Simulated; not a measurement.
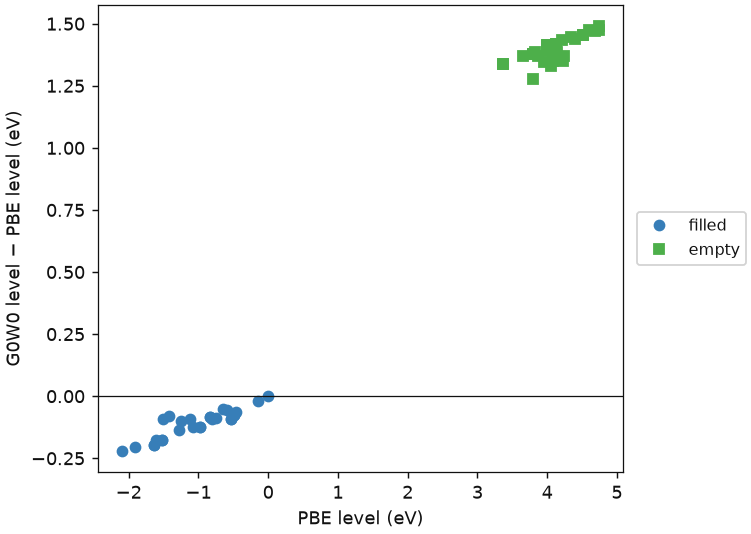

Change of each level from PBE to G0W0 against its PBE energy, both sets counted from their own valence top.

System: fluorite-type ZrO2, space group Fm-3m, 3 atoms in the primitive cell, relaxed with r2SCAN; cubic a = 5.089 Å. Starting point: PBE, built-in PAW set, no spin polarisation, no spin-orbit coupling, 6×6×6 k mesh, 420 eV cutoff, fixed occupations. Many-body step: G0W0 with empty bands 98, screening cutoff 120 eV and frequency treatment contour deformation.

Q: What does G0W0 do to the gap?

A: Over the k points that were corrected, the smallest gap goes from 3.36 eV in PBE (X to Γ) to 4.70 eV in G0W0 (X to Γ), a change of +1.34 eV (+40 %).

Q: Is the correction a rigid shift of the empty levels?

A: Counted from the valence top, the lowest empty level moves by +1.28 eV at X, +1.34 eV at Γ and +1.41 eV at L; over the 14 points that were corrected the shifts run from +1.28 to +1.42 eV: a spread of 0.14 eV on a mean of 1.36 eV, so one scissor shift describes this level well. The top filled level also moves against the valence top, by −0.20 eV at L.

Q: What are the quasiparticle weights at the band edges?

A: The quasiparticle weight (renormalisation factor) lies between 0.75 and 0.80 for the top filled and first empty levels.

```csv
k point,PBE direct gap (eV),G0W0 direct gap (eV)
X,3.80,5.08
Γ,3.89,5.32
L,5.64,7.25
```

The usual form of ZrO2 is monoclinic (baddeleyite). Bands, cutoffs and mesh are finite, so these values aren't at the basis limit.

The run behind this (3 atoms in its input) took 61 s of wall time on one NVIDIA H100 GPU, with 2 threads of AMD EPYC 7R13 (Zen 3). The host was shared, so the time is rough. The program was a development build.
